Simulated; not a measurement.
## STM study: Monolayer CoO2

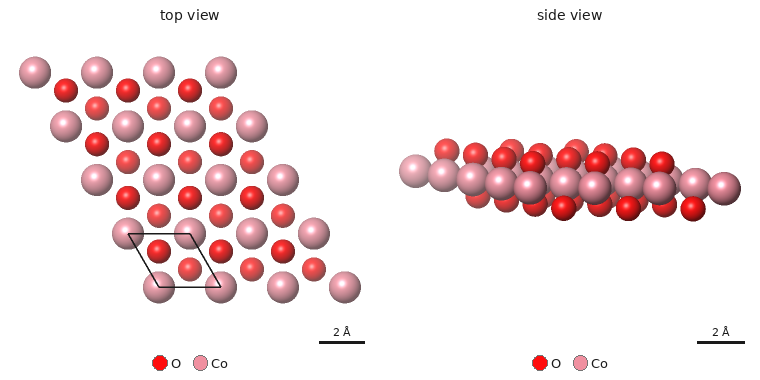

The relaxed structure from above and from the side.

Theory: DFT PBE+D3(BJ), scalar-relativistic, plane waves, PAW. Cutoff 420 eV, 36 × 36 k-points, Gaussian smearing 0.05 eV, dipole correction. Collinear spin; the stability of this spin state wasn't checked. No Hubbard term, so a correlated insulator may come out metallic. The run couldn't confirm all of its levels under its output density. The run warns that the functional's potential is rough in the thin density of the vacuum, where the tip is; weak contrasts and barriers may feel it.

The STM signal is simulated in the Tersoff–Hamann approximation. Bias windows are sharp sums over the levels of the k mesh.

```cif
data_structure
_symmetry_space_group_name_H-M 'P 1'
_symmetry_Int_Tables_number 1
_cell_length_a 2.8058
_cell_length_b 2.8058
_cell_length_c 21.8751
_cell_angle_alpha 90.000
_cell_angle_beta 90.000
_cell_angle_gamma 120.000
_cell_volume 149.14
loop_
_atom_site_label
_atom_site_type_symbol
_atom_site_fract_x
_atom_site_fract_y
_atom_site_fract_z
_atom_site_occupancy
O1 O 0.66667 0.33333 0.45714 1
Co1 Co 0.00000 0.00000 0.50000 1
O2 O 0.33333 0.66667 0.54286 1
```

### 1. Spin contrast

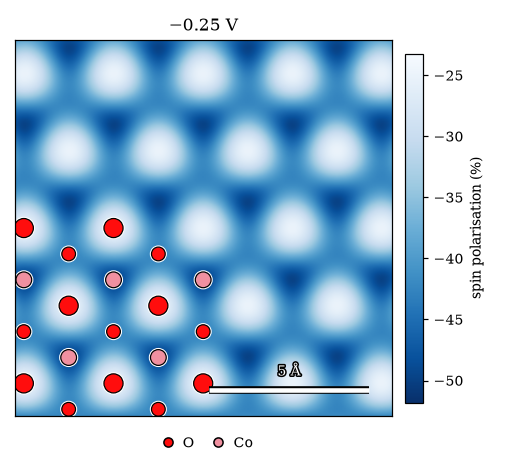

Spin polarisation (up minus down, over the sum) of the tunnelling density 3.0 Å above this surface.

Question: What would a spin-polarised tip see, and which atoms carry the moments?

Answer: At −0.25 V the plane average is −37 %, from −50 % over the Co atoms 0.9 Å below the top plane to −25 % over the top O atoms. Plane averages at the other biases: −18 % at −2.00 V, −43 % at −1.00 V, −43 % at −0.50 V, +100 % at +0.25 V, +100 % at +0.50 V, +100 % at +1.00 V and +64 % at +1.50 V. The cell's net moment is −1.0 μB; by Löwdin projection the uppermost moments are −0.1 μB on one O atom (at the top), −0.7 μB on one Co atom (0.9 Å below the top) and −0.1 μB on one O atom (1.9 Å below the top).

### 2. One image

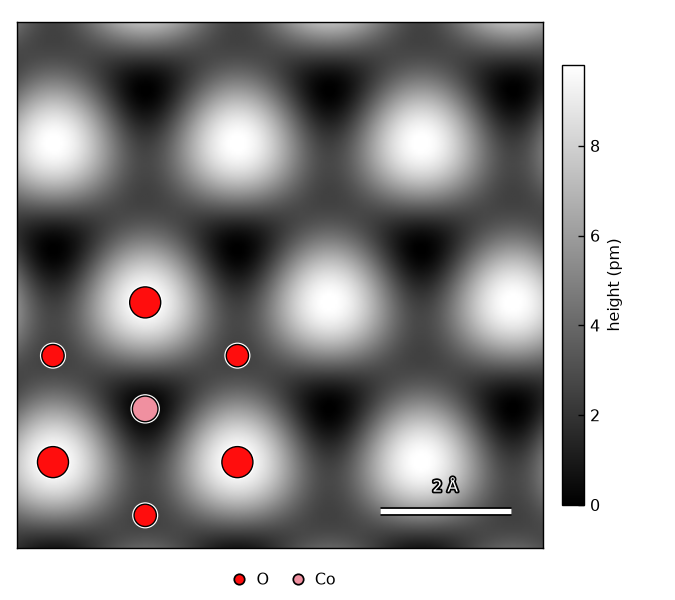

Constant-current image at a set point of 1.5 × 10⁻⁶ e/Å³ of this surface, sample bias +1.00 V. The atoms seen from above are drawn over one corner (deeper ones smaller).

Question: What lies under the maxima and minima of this image?

Answer: The brightest spots lie over the top O atoms; the darkest points are over the Co atoms 0.9 Å below the top plane. The corrugation is 10 pm at a mean tip height of 3.5 Å. So weak a contrast (10 pm) depends on the k-mesh and on the tip.

### 3. Approach curves

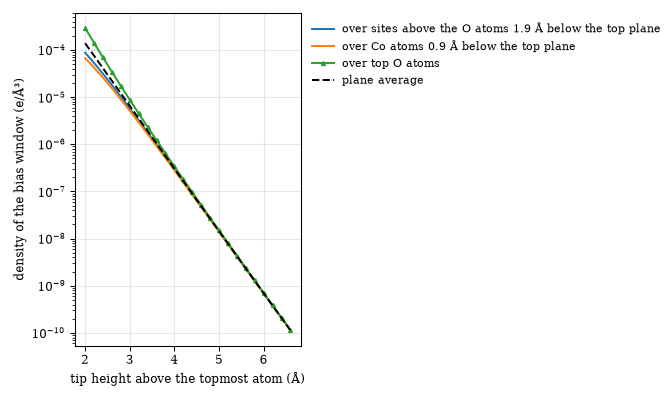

Approach curves over this surface at a sample bias of −0.50 V.

Question: How fast does the current decay, and what apparent barrier height does that imply?

Answer: Near 4 Å the plane average falls as exp(−3.06 z/Å), a factor of 21 per ångström, which gives an apparent barrier of 8.9 eV (0.952 eV Å² times the slope squared). The vacuum level lies 7.60 eV above zero bias. The apparent barrier is above 7.60 eV. At 4 Å the 0.25 eV of states nearest the highest filled state carry 49 % of the density. The value exceeds even the 8.10 eV between the vacuum level and the deepest states of the window, so their depth alone doesn't explain it. States away from the zone centre decay faster, since their momentum along the surface adds to the barrier, and that may account for the rest.

Run times: 3 timed runs behind this (inputs of 3 atoms) took 29 s to 2.7 min of wall time each, on one thread of Arm Neoverse V1. Among them: PBE+D3(BJ) relaxation, 29 s. Launch command: `dft run input.yaml --threads 1 --pin off --max-ram 2211MiB --backend cpu --events-out ev --progress --plain --runs-dir out`. The hosts were shared, so the times are rough. The program was a development build.
